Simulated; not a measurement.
This input was run:

```yaml
crystal:
  lattice:
    - [0.0, 2.2239077028, 2.2239077028]
    - [2.2239077028, 0.0, 2.2239077028]
    - [2.2239077028, 2.2239077028, 0.0]
  atoms:
    - { symbol: Mn, position: [0.0, 0.0, 0.0], spin: 4.0 }
    - { symbol: O, position: [0.5, 0.5, 0.5] }
hamiltonian:
  xc: revpbe
  pseudopotentials: { kind: paw }
magnetization:
  spin_polarized: true
kpoints:
  mp_grid: { grid: [10, 10, 10] }
  band_path:
    path:
      - [[0.0, 0.0, 0.0], [0.5, 0.0, 0.5], [0.5, 0.25, 0.75], [0.375, 0.375, 0.75], [0.0, 0.0, 0.0], [0.5, 0.5, 0.5], [0.625, 0.25, 0.625], [0.5, 0.25, 0.75], [0.5, 0.5, 0.5], [0.375, 0.375, 0.75]]
      - [[0.625, 0.25, 0.625], [0.5, 0.0, 0.5]]
    npoints: 14
scf:
  occupations: { method: fermi_dirac, width: 0.05 }
  n_extra_bands: 6
output:
  forces: true
  stress: true
  eigenvalues: true
  fatbands: false
```

System: rocksalt MnO, space group Fm-3m, 2 atoms in the primitive cell.

Level of theory: revPBE, built-in PAW, collinear spin, ferromagnetic start, no spin-orbit coupling, 10×10×10 k mesh, 420 eV cutoff, Fermi-Dirac smearing of 0.05 eV.

Predict the main features of the band structure. The path is Γ–X–W–K–Γ–L–U–W–L–K|U–X.

A metal: 3 spin-up and 1 spin-down bands cross the Fermi level along this path. Bands cross the Fermi level on Γ–X, X–W, K–Γ, Γ–L, L–U, W–L, L–K and U–X, and not on W–K and U–W. At X the nearest levels lie 0.70 eV below and 2.06 eV above the Fermi level.

The run ends ferromagnetic, with 4.81 μB a cell. A cell with one magnetic atom can't hold antiferromagnetic order, which such compounds often take. Semilocal functionals often make such compounds metallic where correlation or magnetic order opens a gap, which also shifts bond lengths. The PAW data sets were made with another functional. The cell is at 4 GPa in this functional. The cell is a database's computed one.

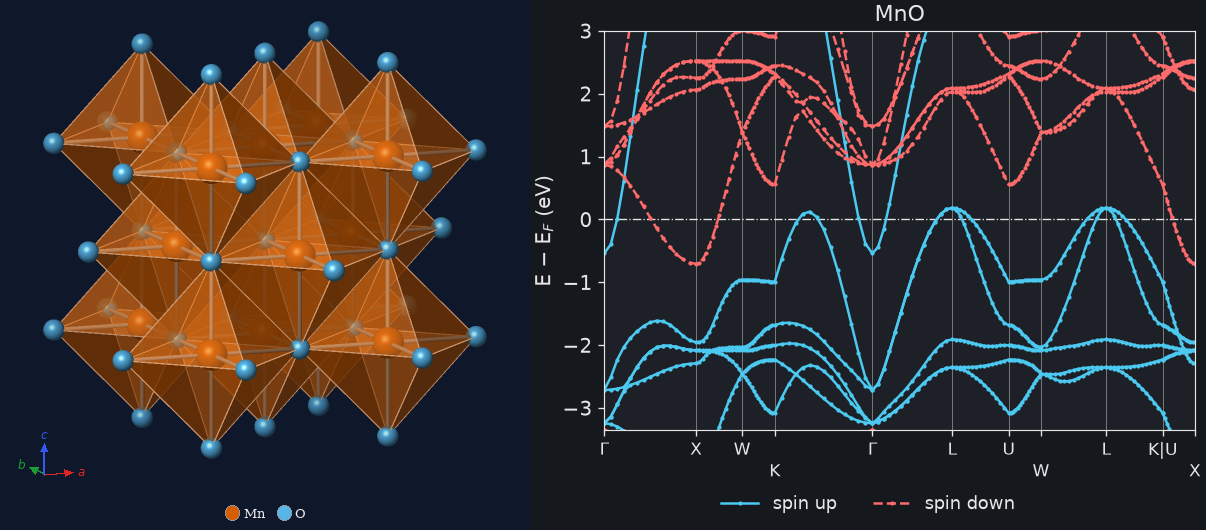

Band structure, beside the structure. Energies are counted from the Fermi level.

Time and hardware: the revPBE band structure behind this (2 atoms in its input) needed 3.4 s (wall time) on 2 threads of Intel Xeon Platinum 8259CL (Skylake/Cascade Lake), with a peak memory of 0.37 GiB. The command was `dft run input.yaml --threads 2 --pin off --max-ram 5632MiB --backend cpu --events-out ev --progress --plain --runs-dir out`. The host was shared with other jobs. The program was a development build.
